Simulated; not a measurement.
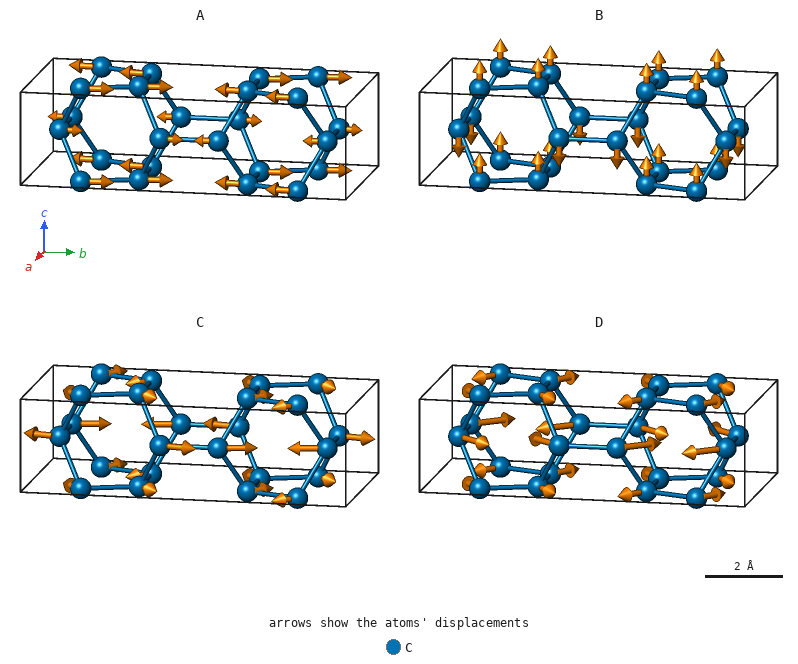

Four optical modes of solid C at the zone centre, in no order. Displacements are drawn as orange arrows; their common scale and sign are arbitrary. The picture is a ball-and-stick view of the conventional cell (2 times the calculation's cell), seen slightly off an axis. Lengths and directions refer to the drawn axes.

All numbers below come from DFT r2SCAN, scalar-relativistic, plane waves, PAW. Settings: plane-wave cutoff 500 eV; k-point mesh 6 × 6 × 10; occupations gaussian; smearing width 0.05 eV; no spin polarisation.

Frequencies are those without the non-analytic (LO–TO) term.

Order them from the lowest to the highest frequency (imaginary ones first).

Answer. A (778 cm⁻¹), C (923 cm⁻¹), B (1106 cm⁻¹), D (1314 cm⁻¹). C, B₁g: Atoms of one kind move against one another, with no net shift of any sublattice; it mainly bends the C–C bonds. B, B₁u: The C (8p) sublattice moves against the C (8q) sublattice, along c; of the bonds it mainly stretches C–C, some lengthening while others shorten. D, A_g: Atoms of one kind move against one another, with no net shift of any sublattice; it stretches the C–C bonds (1.56 Å).

Time and hardware: the r2SCAN phonon run behind this took 2.3 min on 2 threads of Arm Neoverse V2, with a peak memory of 0.72 GiB. The command was `dft run input.yaml --threads 2 --pin off --max-ram 5120MiB --backend cpu --events-out ev --progress --plain --runs-dir out`. The host was shared, so the time is rough. The program was a development build.
